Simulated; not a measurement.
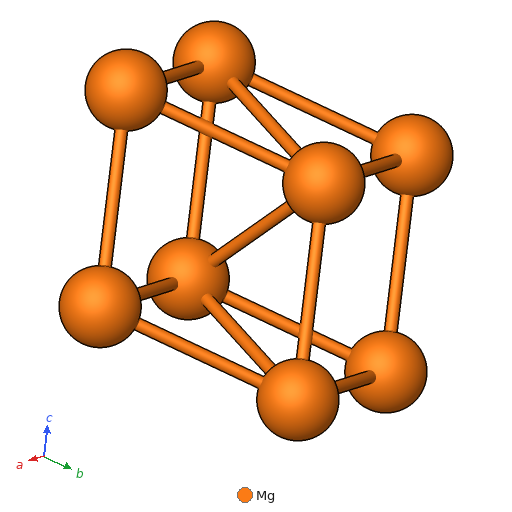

System: Mg, space group I4/mmm (No. 139). The picture shows the cell.

Structure:
```yaml
crystal:
  lattice:
    - [-1.83599, 1.83599, 1.67940]
    - [1.83599, -1.83599, 1.67940]
    - [1.83599, 1.83599, -1.67940]
  atoms:
    - { symbol: Mg, position: [0.00000, 0.00000, 0.00000] }
```

Computed with an electronic-structure code: homogeneous strain of a crystal along one Voigt pattern with engineering shear, fractional coordinates fixed, by plane-wave density functional theory with PAW datasets, free energies less that of the undisturbed cell; scalar-relativistic. Level: LDA, no spin polarisation.

wave cutoff 420 eV; k mesh 20×20×20; occupations Gaussian; smearing width 0.15 eV; k shift (0, 0, 0) (mesh steps); start as given; strain pattern (0, 0, 0, 1, 0, 0) (xx yy zz yz xz xy with engineering shear).

The points at strain −0.015, −0.005, 0.01 and 0.02 follow from computed ones by symmetry.

What does the calculation give for the energy change against strain? The strain takes the values −0.0200, −0.0150, −0.0100, −0.0050, 0.0000, 0.0050, 0.0100, 0.0150, 0.0175, 0.0200.

The energy change is 0.94 meV/atom at strain −0.0200 and 0.94 meV/atom at 0.0200; the lowest computed point is at strain 0.0000 (0.00 meV/atom), in a single well.

```
 strain  energy change (meV/atom)
-0.0200                      0.94
-0.0150                      0.53
-0.0100                      0.24
-0.0050                      0.06
 0.0000                      0.00
 0.0050                      0.06
 0.0100                      0.24
 0.0150                      0.53
 0.0175                      0.72
 0.0200                      0.94
```

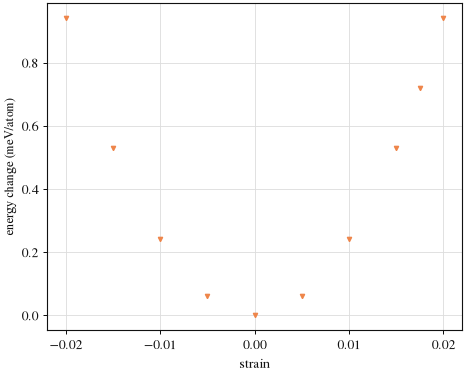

Caveats: reference crystal is not relaxed.

Timing: 6 of the runs behind this (LDA single point) took 9.4 to 34 s of wall time each (median 24 s), on one thread (processor not recorded). The program was a development build.
